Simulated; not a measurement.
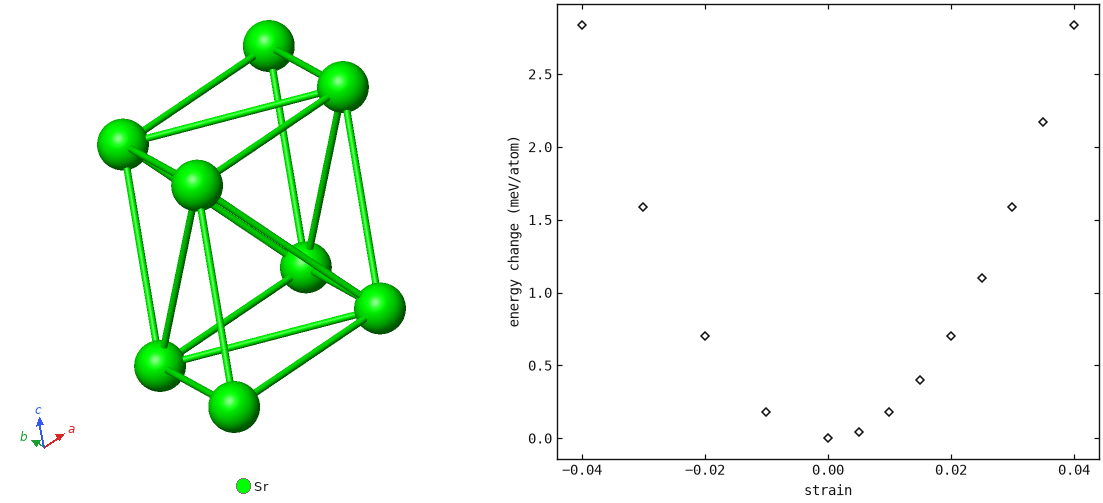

The picture above shows the energy change against strain for Sr, space group Fm-3m (No. 225). The cell is drawn beside the plot.

Structure:
```xyz
1
Lattice="0.0000 3.0423 3.0423 3.0423 0.0000 3.0423 3.0423 3.0423 0.0000" Properties=species:S:1:pos:R:3 pbc="T T T"
Sr    0.0000    0.0000    0.0000
```

Calculation: homogeneous strain of a crystal along one Voigt pattern with engineering shear, fractional coordinates fixed, by plane-wave density functional theory with PAW datasets, free energies less that of the undisturbed cell, pressure positive in compression; scalar-relativistic. Level: PBE, no spin polarisation.

| setting | value |
| --- | --- |
| wave cutoff | 420 eV |
| k mesh | 14×14×14 |
| occupations | Gaussian |
| smearing width | 0.15 eV |
| k shift | (0, 0, 0) (mesh steps) |
| start | as given |
| strain pattern | (0, 0, 0, 0, 0, 1) (xx yy zz yz xz xy with engineering shear) |

The points at strain −0.03, −0.01, 0.02 and 0.04 follow from computed ones by symmetry.

From this curve and the settings, what does the calculation give for the tensile stress summed over the strain pattern and pressure at the same points?

The tensile stress summed over the strain pattern rises from −0.413 GPa at strain −0.040 to 0.413 GPa at 0.040, and changes sign near 0.000. The pressure goes from −0.272 GPa at strain −0.040 to −0.272 GPa at 0.040, not monotonically, with a low of −0.288 GPa at 0.000.

```
strain  tensile stress summed over the strain pattern (GPa)  pressure (GPa)
-0.040                                               -0.413          -0.272
-0.030                                               -0.307          -0.279
-0.020                                               -0.204          -0.284
-0.010                                               -0.102          -0.287
 0.000                                                0.000          -0.288
 0.005                                                0.051          -0.288
 0.010                                                0.102          -0.287
 0.015                                                0.153          -0.286
 0.020                                                0.204          -0.284
 0.025                                                0.255          -0.282
 0.030                                                0.307          -0.279
 0.035                                                0.360          -0.276
 0.040                                                0.413          -0.272
```

Note: reference crystal is not relaxed.

Cost: 9 of the runs behind this (PBE single point) took 2.7 to 12 s of wall time each (median 11 s), on one thread of Arm Neoverse V1. Launch command: `dft run input.yaml --threads 1 --pin off --max-ram 2560MiB --backend cpu --events-out ev --progress --plain --runs-dir out`. The hosts were shared, and the program was a development build.
